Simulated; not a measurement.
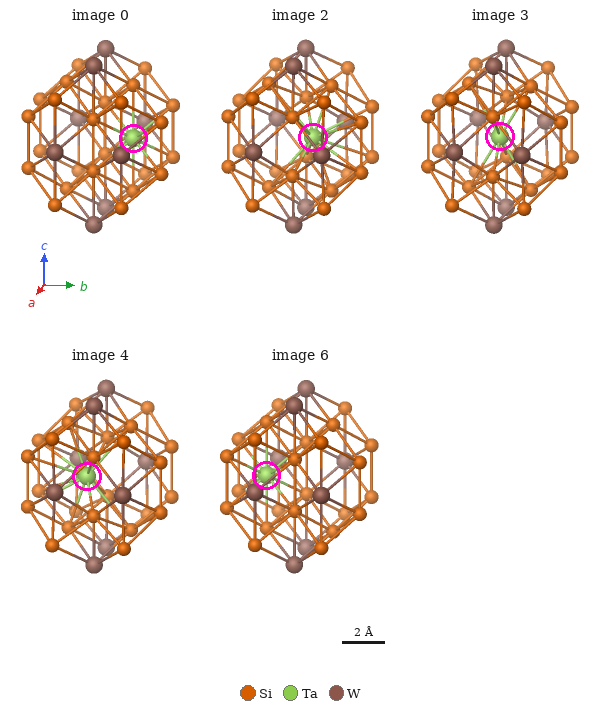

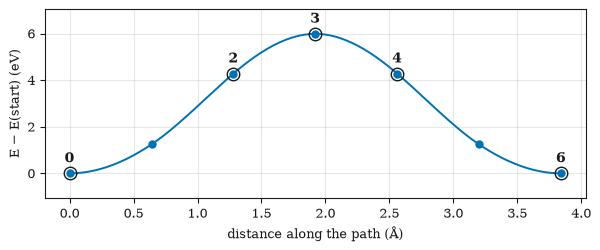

NEB run on a defect cell of composition TaSi$_{16}$W$_{6}$ (23 atoms in the cell). Images are numbered from 0 (start) to 6 (end). The picture is a ball-and-stick view of the atoms within 4.6 Å of the middle of the path, seen slightly off an axis. The moving atom is ringed, with any periodic copies. Bonds to atoms that aren't drawn are left out.

Level of theory: DFT PBE, scalar-relativistic, plane waves, PAW. Run with plane-wave cutoff 420 eV; k-point mesh 4 × 4 × 3; Gaussian smearing 0.1 eV; 5 movable images; climbing image.

Question: Describe the mechanism and the energy profile.

Answer: The barrier is about 5.99 eV in both directions, with image 3 at the top; the ends have the same energy. The Ta atom travels furthest, 3.23 Å from end to end, along −b, on a straight line. At the highest image its nearest neighbour (Si) is 2.42 Å away, against 2.63 Å at the start, and the surrounding atoms stand up to 0.37 Å off the mean of their end positions. The band converged in 5 iterations. The largest component of the band force went from 7.5 to 0.03 eV/Å. The climbing image converged on the top of the path. Its curvatures weren't checked.

Limits of the set-up: the periodic images lie only 6.5 Å apart, so the values are limited by the cell's size.

The run took 13 min on 4 threads of Intel(R) Xeon(R) Processor @ 2.70GHz, with other jobs on the host, peak memory 3.7 GiB.
